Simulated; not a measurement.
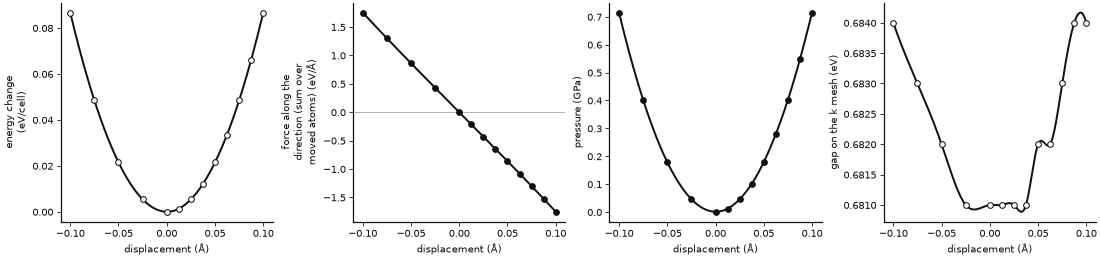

The plot gives the computed energy change, force along the direction (sum over moved atoms), pressure and gap on the k mesh against displacement for SnO₂, space group P4_2/mnm (No. 136).

Cell as given: a = 4.828 Å, b = 4.828 Å, c = 3.238 Å, α = 90.00°, β = 90.00°, γ = 90.00°; 6 atoms.

Method: one atom of a crystal moved along a line, all else fixed, by plane-wave density functional theory with PAW datasets, free energies less that of the undisturbed cell, pressure positive in compression; scalar-relativistic. Level: PBE, no spin polarisation.

- wave cutoff: 420 eV
- k mesh: 6×6×8
- occupations: Gaussian
- smearing width: 0.05 eV
- k shift: (0, 0, 0) (mesh steps)
- start: relaxed
- moved atom: 1
- direction: (0, 0, −1) (Cartesian unit vector)

The points at displacement −0.075, −0.025, 0.05 and 0.1 follow from computed ones by symmetry.

The numbers behind the figure:

```csv
displacement (Å),energy change (eV/cell),force along the direction (sum over moved atoms) (eV/Å),pressure (GPa),gap on the k mesh (eV)
-0.1000,0.0867,1.75,0.715,0.684
-0.0750,0.0485,1.30,0.402,0.683
-0.0500,0.0215,0.86,0.179,0.682
-0.0250,0.0054,0.43,0.046,0.681
0.0000,0.0000,0.00,0.001,0.681
0.0125,0.0013,-0.21,0.012,0.681
0.0250,0.0054,-0.43,0.046,0.681
0.0375,0.0121,-0.65,0.101,0.681
0.0500,0.0215,-0.86,0.179,0.682
0.0625,0.0336,-1.08,0.280,0.682
0.0750,0.0485,-1.30,0.402,0.683
0.0875,0.0662,-1.53,0.548,0.684
0.1000,0.0867,-1.75,0.715,0.684
```

Timing: 8 of the runs behind this (PBE single point; inputs of 6 atoms) took 9.7 to 17 s of wall time each (median 17 s), on one thread of Arm Neoverse V1. Launch command: `dft run input.yaml --threads 1 --pin off --max-ram 2560MiB --backend cpu --events-out ev --progress --plain --runs-dir out`. The hosts were shared with other jobs. The program was a development build.
